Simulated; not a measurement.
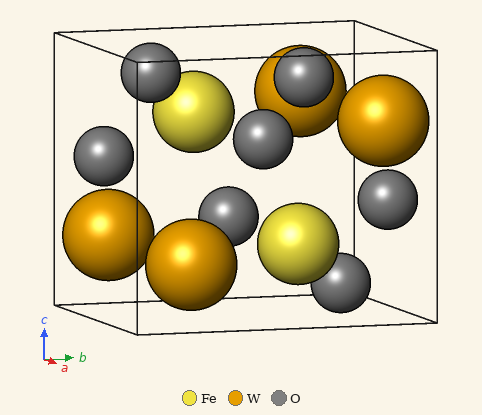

The structure above is drawn in spheres-only style and viewed slightly off an axis. The outline marks the simulation cell.

```cif
data_structure
_symmetry_space_group_name_H-M 'P 1'
_symmetry_Int_Tables_number 1
_cell_length_a 4.7315
_cell_length_b 5.7048
_cell_length_c 4.9536
_cell_angle_alpha 90.000
_cell_angle_beta 90.000
_cell_angle_gamma 90.000
_cell_volume 133.71
loop_
_atom_site_label
_atom_site_type_symbol
_atom_site_fract_x
_atom_site_fract_y
_atom_site_fract_z
_atom_site_occupancy
Fe1 Fe 0.50000 0.67440 0.25000 1
Fe2 Fe 0.50000 0.32560 0.75000 1
W1 W 0.00000 0.17990 0.25000 1
W2 W 0.00000 0.82010 0.75000 1
O1 O 0.21590 0.10500 0.56600 1
O2 O 0.78410 0.10500 0.93400 1
O3 O 0.78410 0.89500 0.43400 1
O4 O 0.21590 0.89500 0.06600 1
O5 O 0.25380 0.37440 0.10960 1
O6 O 0.74620 0.37440 0.39040 1
O7 O 0.74620 0.62560 0.89040 1
O8 O 0.25380 0.62560 0.60960 1
```

Calculation details: DFT, PAW plane waves, PBE+U; a 420 eV plane-wave basis, k-mesh 4×3×4, Fermi-Dirac smearing of 0.12 eV, U_eff = 5.45 eV on Fe d, U_eff = 3.00 eV on W d, collinear spins.

**Where do the moments sit, and how are they aligned?**

In the lowest state found: antiferromagnetic (within this cell). Site moments: 1 Fe +3.4 μB and 1 Fe −3.4 μB. The net spin moment of the whole cell is 0.0 μB.

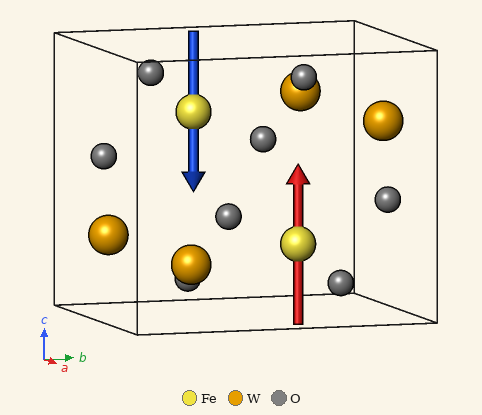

Arrows are the site magnetic moments above 0.25 μB (those induced on non-metal atoms are left out); longer means larger, and red and blue are up and down (without spin-orbit coupling the axis itself is arbitrary).

Note that this is a structure as deposited in the Crystallography Open Database, scaled to 100.1 % of the listed volume, and that it hasn't been relaxed. An electronic-structure calculation with the program was run on it.

At this level of theory the cell isn't at rest (compressed, at 10 GPa and force components up to 0.8 eV/Å), so its distances can differ from those at equilibrium, the more so the softer the solid, and its magnetic state may change on relaxation.

Run time: the run behind this (12 atoms in its input) took 2.6 min of wall time on 2 threads (processor not recorded). The program was a development build.
